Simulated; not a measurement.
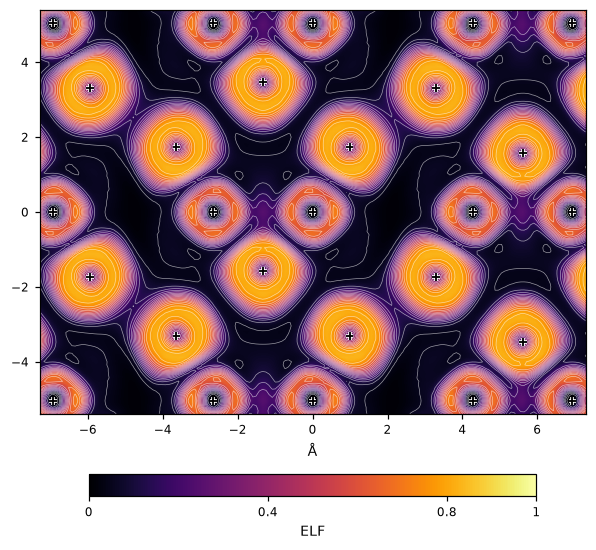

The electron localisation function on a plane through atoms (crosses mark nuclei in the plane).

All numbers below come from DFT PBEsol, scalar-relativistic, plane waves, PAW.

Candidates:
A. SiNi, a = 4.47 Å, b = 4.47 Å, c = 4.47 Å, α = 90.00°, β = 90.00°, γ = 90.00°. Space group P2₁3; a cell that goes back to a database of computed crystals (as listed there, or changed since), not necessarily the ambient phase; computed without spin polarisation.
B. Ti₂O₃, a = 5.04 Å, b = 5.04 Å, c = 13.88 Å, α = 90.00°, β = 90.00°, γ = 120.00°. Space group R-3c; computed without spin polarisation.

> Which system is this?

Candidate B: Ti₂O₃ on the (11̄0) plane of the conventional cell, which holds Ti and O. Ti–O (2.00 Å): the ELF peaks at about 0.85 in the valence shell of O, 0.6 Å from its nucleus, and is about 0.15 at the midpoint: no shared electron pair shows on this line. Ti–Ti (2.65 Å): the ELF is about 0.25 at the midpoint; no shared electron pair shows on this line.

Wall times: PBEsol cell relaxation (8 atoms), 2.3 min; PBEsol single point (10 atoms), 3.1 min. They ran on 2 threads of AMD EPYC (Zen 3). Each time covers all that its run computed. The hosts were shared with other jobs. The program was a development build.
